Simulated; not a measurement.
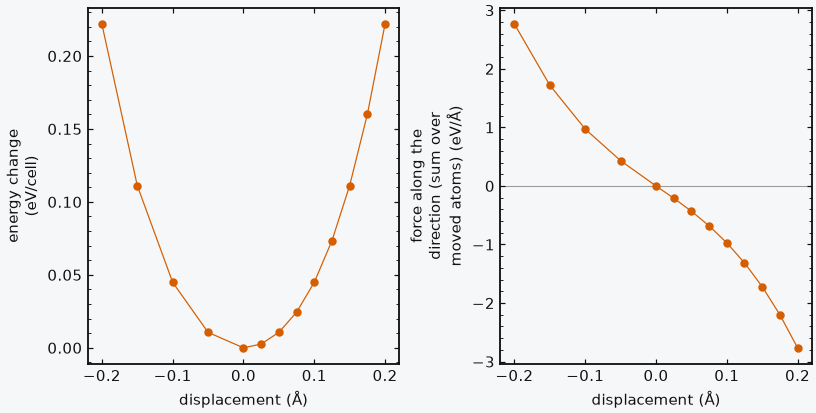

Calculation: one atom of a crystal moved along a line, all else fixed, by plane-wave density functional theory with PAW datasets, free energies less that of the undisturbed cell; scalar-relativistic. Level: PBE, no spin polarisation.

| setting | value |
| --- | --- |
| wave cutoff | 420 eV |
| k mesh | 6×6×10 |
| occupations | Gaussian |
| smearing width | 0.05 eV |
| k shift | (0, 0, 0) (mesh steps) |
| start | relaxed |
| moved atom | 1 |
| direction | (0.4621, −0.4621, −0.7569) (Cartesian unit vector) |

Starting cell:
```
CELL_PARAMETERS angstrom
4.64306 0.00000 0.00000
0.00000 4.64306 0.00000
0.00000 0.00000 2.96402
ATOMIC_POSITIONS crystal
Ti 0.00000 0.00000 0.00000
Ti 0.50000 0.50000 0.50000
O 0.30511 0.30511 0.00000
O 0.19489 0.80511 0.50000
O 0.69489 0.69489 0.00000
O 0.80511 0.19489 0.50000
```

Energy change and force along the direction (sum over moved atoms) against displacement for TiO₂, space group P4_2/mnm (No. 136).

The points at displacement −0.15, −0.05, 0.1 and 0.2 follow from computed ones by symmetry.

The energy rises on both sides of the starting structure, which is therefore the lowest of these points. The energy change is 0.2219 eV/cell at displacement −0.200 Å and 0.2219 eV/cell at 0.200 Å; the lowest computed point is at displacement 0.000 Å (0.0000 eV/cell). The force along the direction (sum over moved atoms) falls from 2.76 eV/Å at displacement −0.200 Å to −2.76 eV/Å at 0.200 Å, and changes sign near 0.000 Å. The harmonic force constant k (E = k x²/2 near the start) is 8.25 eV/Å².

Time and hardware: 9 of the runs behind this (PBE single point; inputs of 6 atoms) took 8 to 33 s of wall time each (median 31 s), on one thread of AMD EPYC 7R43 (Zen 3). Launch command: `dft run input.yaml --threads 1 --pin off --max-ram 2560MiB --backend cpu --events-out ev --progress --plain --runs-dir out`. The hosts were shared, so the times are rough. The program was a development build.
